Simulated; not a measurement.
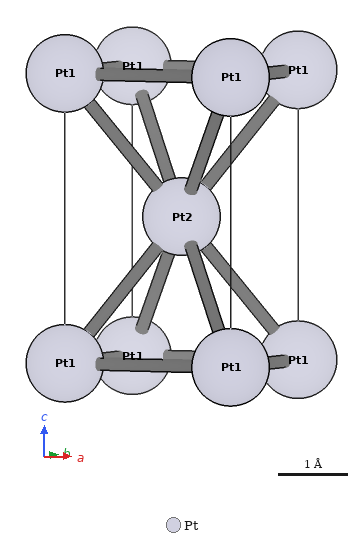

**Figure 1.** The input geometry of the first run (ball-and-stick view of the reduced cell, seen at an oblique angle; atoms are numbered from 1 in the order of the input).

## What a change does: single-point calculation on Pt

System: Pt (I4/mmm, 2 atoms in the cell).
Method of the first run: DFT, PBE, dispersion d3bj, plane waves, PAW, no spin polarisation.

The structure derives from a Materials Project entry. Text and figures count atoms from 1; the logs count them from 0 in places.

## Input, the first run
```yaml
crystal:
  lattice:
    - [4.2142065208, 0.0, -0.0003515653]
    - [0.0, 4.2142065355, 0.0]
    - [-2.107257429, 0.0, 1.7999965665]
  atoms:
    - { symbol: Pt, position: [0.0, 0.0, 0.0] }
    - { symbol: Pt, position: [0.5, 0.5, 0.0] }
basis:
  ecutwfc: 420
kpoints:
  mp_grid: { grid: [8, 8, 18], shift: [0.5, 0.5, 0.5] }
hamiltonian:
  xc: pbe
  dispersion: d3bj
scf:
  occupations: { method: gaussian, width: 0.1 }
output:
  forces: true
  eigenvalues: true
  stress: true
```

Launched with:
```bash
dft run input.yaml --threads 4 --pin off --max-ram 8192MiB --backend cpu --events-out ev --progress --plain --runs-dir out
```

Hardware: 4 threads of Intel Xeon @ 2.70GHz, 189 GiB of memory available, shared host.

## Output, shortened to warnings, some set-up lines, iterations and results (the first run)
```
Basis set: ecut = 420 eV, 619 PW (Γ), exchange–correlation on 60×60×40 points (8 copies of the dense FFT grid, shifted against one another)
Symmetry: 8 space group operations
k-points: 288 of 1152
Initial density: superposition of atomic densities (neutral atoms: chi_scale 0, normalization atom), corrected by the library's trained network
[...]
SCF iter   1: F=—  HF=-25047.413686 eV  |F-HF|=—  |Δ(HF+E_count)|=         —  Δρ=4.76e-3  dr2=1.37e-3  ethr=1.77e-3  ⟨swp⟩=4.9  Hψ=24271  notcnv=0
SCF iter   2: F=—  HF=-25047.415928 eV  |F-HF|=—  |Δ(HF+E_count)|=   2.24e-3  Δρ=2.58e-3  dr2=4.16e-4  ethr=3.81e-6  ⟨swp⟩=2.3  Hψ=12198  notcnv=0
SCF iter   3: F=—  HF=-25047.416229 eV  |F-HF|=—  |Δ(HF+E_count)|=   3.02e-4  Δρ=2.00e-4  dr2=4.53e-6  ethr=1.16e-6  ⟨swp⟩=2.1  Hψ=8340  notcnv=0
SCF iter   4: F=—  HF=-25047.416224 eV  |F-HF|=—  |Δ(HF+E_count)|=   5.33e-6  Δρ=5.11e-5  dr2=4.43e-7  ethr=1.26e-8  ⟨swp⟩=2.3  Hψ=10266  notcnv=0
SCF iter   5: F=-25047.416224 eV  HF=-25047.416224 eV  |F-HF|=2.77e-9  |Δ(HF+E_count)|=   8.82e-8  Δρ=1.13e-5  dr2=2.87e-8  ethr=1.23e-9  ⟨swp⟩=2.7  Hψ=10084  notcnv=0
SCF iter   6: F=-25047.416224 eV  HF=-25047.416224 eV  |F-HF|=2.33e-10  |Δ(HF+E_count)|=   1.12e-9  Δρ=3.05e-6  dr2=2.00e-9  ethr=7.98e-11  ⟨swp⟩=2.1  Hψ=20293  notcnv=0
SCF 1 converged in 6 iterations: F = -25047.416224 eV  dr2 = 2.00e-9
SCF converged after 6 iterations
Free energy (F): -25047.416224 eV
Harris-Foulkes:  -25047.416224 eV  (|F-HF|=2.33e-10)
Internal energy: -25047.400351 eV  (E = F + TS)
E sigma→0 (E₀):  -25047.408288 eV
Entropy (-TS):   -0.015873 eV (-7.936 meV/atom)
Fermi energy:    21.558958 eV
--- Per-component energies (eV) ---
  E_band       = -309.386982
  E_kinetic    = 1273.190175
  E_local      = -3077.377176  (includes V_loc(G=0)·N_el)
  E_nonlocal   = 399.877639
  E_hartree    = 1138.042404
  E_xc         = -522.684654
  E_vxc        = -604.487184  (∫ρ·V_xc dr)
  E_paw        = -18907.851388  (= ΣΔE_a)
  E_vpaw       = -576.676457  (= ΣTr[D̂ρ^β])
  E_aug_tail   = 0.000381  (compensation charges beyond the density's cutoff)
  E_ewald      = -5349.131148
  E_disp       = -1.466583  (pairwise vdW)
  E_smearing   = -0.015873  (= −TS)
  E_closure    = 0.000000  (closes the sum)
  Σ components = -25047.416224   (vs F -25047.416224, Δ=0.00e0)
--- Forces (eV/Å), atoms counted from 1 ---
  atom   1  Pt    -0.00000000     0.00000000    -0.00000000
  atom   2  Pt    -0.00000000     0.00000000     0.00000000
  max |Σ_I F_I| component: 1.81e-29 eV/Å
--- Stress (GPa, compression-positive) ---
      -12.922345       0.000000      -0.058101
        0.000000     -13.342301       0.000000
       -0.058101       0.000000      -7.671615
  P = ⅓ Tr σ = -11.3121 GPa (-113.121 kbar)
```

The input of the second run differs as follows (lines with − go, lines with + come):
```diff
-  mp_grid: { grid: [8, 8, 18], shift: [0.5, 0.5, 0.5] }
+  mp_grid: { grid: [8, 8, 18] }
-  dispersion: d3bj
```

How does the second run compare with the first run?

The total energies belong to different models, so their difference says nothing on which is more stable or more accurate. The pressure goes from −11.31 to −3.67 GPa. The number of SCF iterations is the same. The irreducible k-points go from 288 to 370.

## Output, shortened to warnings, some set-up lines, iterations and results (the second run)
```
Basis set: ecut = 420 eV, 619 PW (Γ), exchange–correlation on 60×60×40 points (8 copies of the dense FFT grid, shifted against one another)
Symmetry: 8 space group operations
k-points: 370 of 1152
Initial density: superposition of atomic densities (neutral atoms: chi_scale 0, normalization atom), corrected by the library's trained network
[...]
SCF iter   1: F=—  HF=-25045.951253 eV  |F-HF|=—  |Δ(HF+E_count)|=         —  Δρ=3.98e-3  dr2=9.43e-4  ethr=1.77e-3  ⟨swp⟩=4.9  Hψ=30991  notcnv=0
SCF iter   2: F=—  HF=-25045.953567 eV  |F-HF|=—  |Δ(HF+E_count)|=   2.31e-3  Δρ=2.20e-3  dr2=2.93e-4  ethr=2.62e-6  ⟨swp⟩=3.2  Hψ=18393  notcnv=0  defer=1
SCF iter   3: F=—  HF=-25045.953903 eV  |F-HF|=—  |Δ(HF+E_count)|=   3.36e-4  Δρ=1.75e-4  dr2=3.20e-6  ethr=8.15e-7  ⟨swp⟩=2.1  Hψ=11571  notcnv=0  defer=1
SCF iter   4: F=—  HF=-25045.953897 eV  |F-HF|=—  |Δ(HF+E_count)|=   6.63e-6  Δρ=5.37e-5  dr2=4.31e-7  ethr=8.88e-9  ⟨swp⟩=2.3  Hψ=14498  notcnv=0  defer=1
SCF iter   5: F=-25045.953897 eV  HF=-25045.953897 eV  |F-HF|=2.07e-9  |Δ(HF+E_count)|=   1.31e-7  Δρ=1.27e-5  dr2=2.59e-8  ethr=1.20e-9  ⟨swp⟩=2.6  Hψ=11831  notcnv=0  …
SCF iter   6: F=-25045.953897 eV  HF=-25045.953897 eV  |F-HF|=1.78e-10  |Δ(HF+E_count)|=   3.49e-9  Δρ=2.64e-6  dr2=1.64e-9  ethr=7.20e-11  ⟨swp⟩=2.1  Hψ=25429  notcnv=0
SCF 1 converged in 6 iterations: F = -25045.953897 eV  dr2 = 1.64e-9
SCF converged after 6 iterations
Free energy (F): -25045.953897 eV
Harris-Foulkes:  -25045.953897 eV  (|F-HF|=1.78e-10)
Internal energy: -25045.939448 eV  (E = F + TS)
E sigma→0 (E₀):  -25045.946673 eV
Entropy (-TS):   -0.014448 eV (-7.224 meV/atom)
Fermi energy:    21.541857 eV
--- Per-component energies (eV) ---
  E_band       = -309.332736
  E_kinetic    = 1273.207921
  E_local      = -3077.465989  (includes V_loc(G=0)·N_el)
  E_nonlocal   = 399.887835
  E_hartree    = 1138.098890
  E_xc         = -522.683763
  E_vxc        = -604.486146  (∫ρ·V_xc dr)
  E_paw        = -18907.853576  (= ΣΔE_a)
  E_vpaw       = -576.675358  (= ΣTr[D̂ρ^β])
  E_aug_tail   = 0.000381  (compensation charges beyond the density's cutoff)
  E_ewald      = -5349.131148
  E_smearing   = -0.014448  (= −TS)
  E_closure    = -0.000000  (closes the sum)
  Σ components = -25045.953897   (vs F -25045.953897, Δ=0.00e0)
--- Forces (eV/Å), atoms counted from 1 ---
  atom   1  Pt    -0.00000000     0.00000000     0.00000000
  atom   2  Pt     0.00000000     0.00000000     0.00000000
  max |Σ_I F_I| component: 1.14e-29 eV/Å
--- Stress (GPa, compression-positive) ---
       -5.499277       0.000000      -0.004049
        0.000000      -5.511135       0.000000
       -0.004049       0.000000      -0.005344
  P = ⅓ Tr σ = -3.6719 GPa (-36.719 kbar)
```

## The two runs side by side

```csv
quantity,the first run,the second run
outcome,converged,converged
free energy per atom (eV),−12523.7081,−12522.9769
"energy per atom, smearing taken to zero (eV)",−12523.7041,−12522.9733
gap on the mesh (eV),0.00,0.00
pressure (GPa),−11.31,−3.67
largest force (eV/Å),0.000,0.000
SCF iterations,6,6
irreducible k-points,288,370
plane waves at Γ,619,619
wall time (shared host),3.7 s,4.1 s
```

For both runs: Spin–orbit coupling is left out, which matters for Pt. For the first run: The cell is under a tension of 11.3 GPa at this level, so it is not at its volume of zero pressure.
